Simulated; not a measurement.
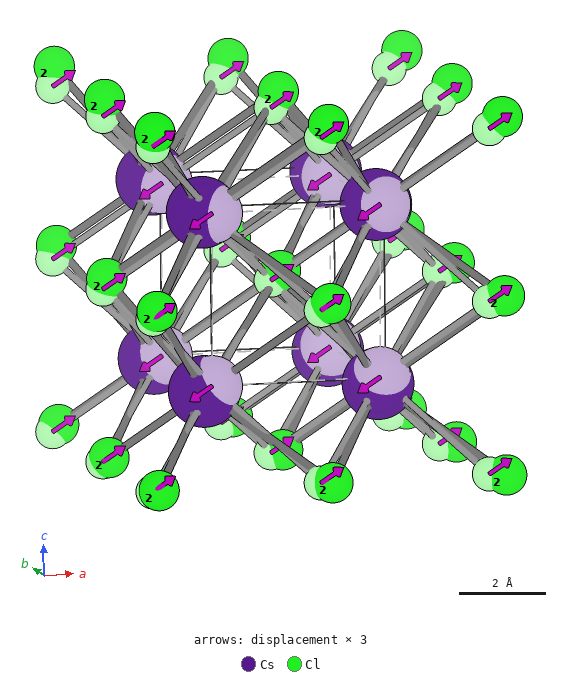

A symmetric starting cell of CsCl, drawn pale, and a changed version of it, drawn solid. The purple arrows show how the atoms are displaced (without the part that the change of the cell carries along), magnified 3 times. Besides, the cell is strained by +1.6 % along [1 −1 1] and +4.6 % across it (volume +11.2 %). Style: ball-and-stick. Shown: the cell of the calculation, slightly off an axis.

Theory: DFT PBE, scalar-relativistic, plane waves, PAW. (plane-wave cutoff 420 eV; k-point mesh 6 × 6 × 6; occupations gaussian; smearing width 0.02 eV; no spin polarisation)

Describe the displacements and the computed response.

Answer. Atoms are displaced by 0.25 Å relative to the cell: Cl 0.25 Å along [1 −1 1], Cs 0.25 Å along [−1 1 −1]. No relaxation follows. The starting cell wasn't computed here and needn't be at equilibrium, so the pressure needn't be due to the change alone. Near-neighbour distances before and after: Cl–Cs 3.571 → 3.120 to 4.136 Å. The space group (tolerance 0.01 Å) goes from Pm-3m (No. 221) to R3m (No. 160). The pressure is 0.6 GPa (not all of it need come from the change, since the unchanged cell can be under pressure at this level too). The principal stresses (compression positive) are 2.5 GPa along [1 −1 1] and −0.3 GPa across it. The largest forces, 0.53 eV/Å, act on Cs and Cl; on the Cl atom it points along [−1 1 −1]. The forces point straight back along the displacements (cosine −1.00).

Timing: the PBE single point behind this (2 atoms in its input) took 8.4 s on one thread (processor not recorded). Command: `dft run input.yaml --threads 1 --pin off --max-ram 1331MiB --backend cpu --events-out ev --progress --plain --runs-dir out`. The program was a development build.
